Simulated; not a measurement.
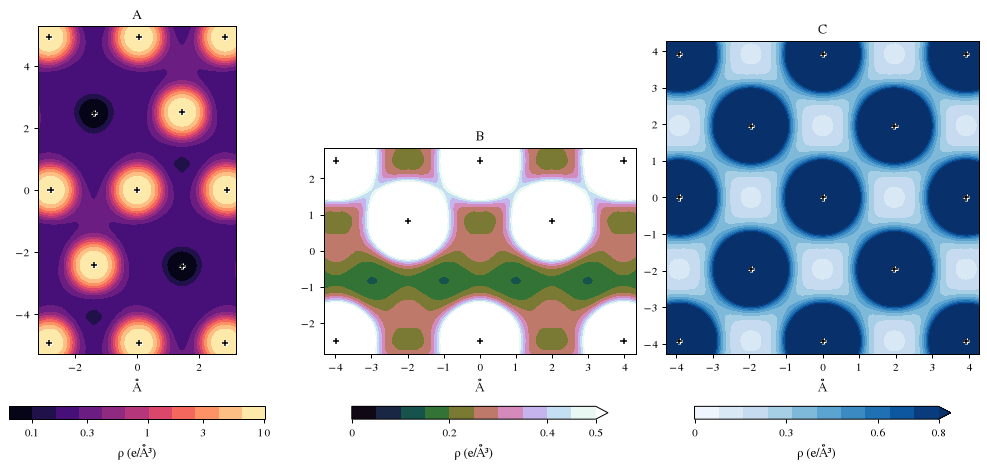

The valence pseudo-density of 3 systems, each on a plane through atoms (crosses mark nuclei in the plane).

Method: DFT PBEsol, scalar-relativistic, plane waves, PAW.

System 1: Ti₃Al, the (010) plane of the calculation cell. Space group P6₃/mmc; computed without spin polarisation.

```
Ti Al
1.0
     2.84390   -4.92578    0.00000
     0.00000    0.00000   -4.60772
     8.53169    4.92578    0.00000
Ti Al
12 4
Direct
  0.24547 0.75000 0.41516
  0.74547 0.75000 0.91516
  0.50000 0.25000 0.33031
  0.00000 0.25000 0.83031
  0.75453 0.75000 0.41516
  0.25453 0.75000 0.91516
  0.25453 0.25000 0.08484
  0.75453 0.25000 0.58484
  0.00000 0.75000 0.16969
  0.50000 0.75000 0.66969
  0.74547 0.25000 0.08484
  0.24547 0.25000 0.58484
  0.50000 0.75000 0.16667
  0.00000 0.75000 0.66667
  0.00000 0.25000 0.33333
  0.50000 0.25000 0.83333
```

System 2: Rh, the (110) plane of the conventional cell. Space group P6₃/mmc; a cell that goes back to a database of computed crystals (as listed there, or changed since), not necessarily the ambient phase; computed pressure about −7 GPa in this cell; computed without spin polarisation.

```
Rh
1.0
     2.88300    0.00000    0.00000
    -1.44150    2.49676    0.00000
     0.00000    0.00000    3.97376
Rh
2
Direct
  0.66667 0.33333 0.75000
  0.33333 0.66667 0.25000
```

System 3: Pt, the (010) plane of the conventional cell. Space group Fm-3m.

Question: Match each panel to its system.

Answer: Panel A is system 1, Ti₃Al: the plane holds Ti and Al. Ti–Ti (2.79 Å): the density is about 0.23 e/Å³ at the midpoint. Panel B is system 2, Rh: the plane holds Rh. Rh–Rh (2.59 Å): the density is about 0.44 e/Å³ at the midpoint. Panel C is system 3, Pt: the plane holds Pt. Pt–Pt (2.77 Å): ρ at the midpoint is about 0.38 e/Å³.

Run times: 3 timed runs behind this (PBEsol single point) took 0.89 to 19 s of wall time each, on 1 to 2 threads of various AMD EPYC and Intel Xeon processors. Launch command of the longest: `dft run input.yaml --threads 2 --pin off --max-ram 5120MiB --backend cpu --events-out ev --progress --plain --runs-dir out`. The hosts were shared with other jobs. The program was a development build.
